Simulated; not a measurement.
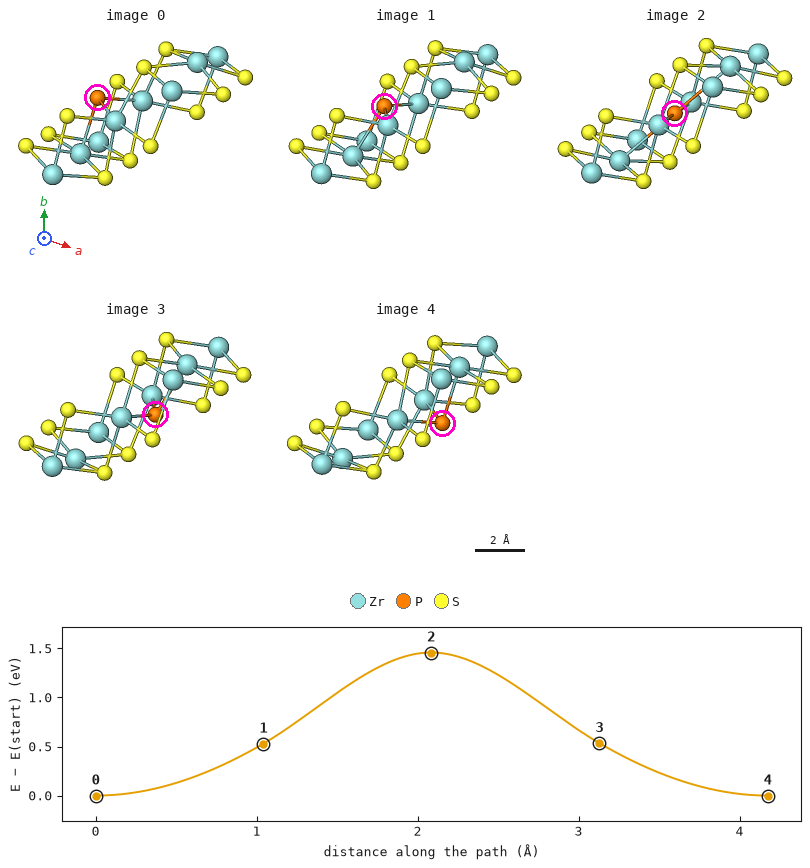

A nudged-elastic-band calculation for a defect cell of composition Zr8PS14 (23 atoms in the cell). Images are numbered from 0 (start) to 4 (end). A ball-and-stick model of the atoms within 5.3 Å of the middle of the path, seen along the c axis. The moving atom is ringed, with any periodic copies. Bonds to atoms that aren't drawn are left out.

Computed with an electronic-structure code, DFT PBE, scalar-relativistic, plane waves, PAW. Set-up: plane-wave cutoff 420 eV; k-point mesh 2 × 2 × 2; Gaussian smearing 0.02 eV; 3 movable images; climbing image.

**Describe the mechanism and the energy profile.**

The barrier is about 1.46 eV in both directions, with image 2 at the top; the ends have the same energy. The P atom travels furthest, 3.42 Å from end to end, roughly along [2 0 1], on a straight line. At the highest image its nearest neighbour (Zr) is 2.38 Å away, against 2.53 Å at the start, and the surrounding atoms stand up to 0.29 Å off the mean of their end positions. The band is converged.

Limits of the set-up: the cell has an odd number of electrons but was run without spin polarisation.

The run took 2.6 min on 4 threads of Intel(R) Xeon(R) 6975P-C (Granite Rapids), on a shared host, peak memory 2.8 GiB.
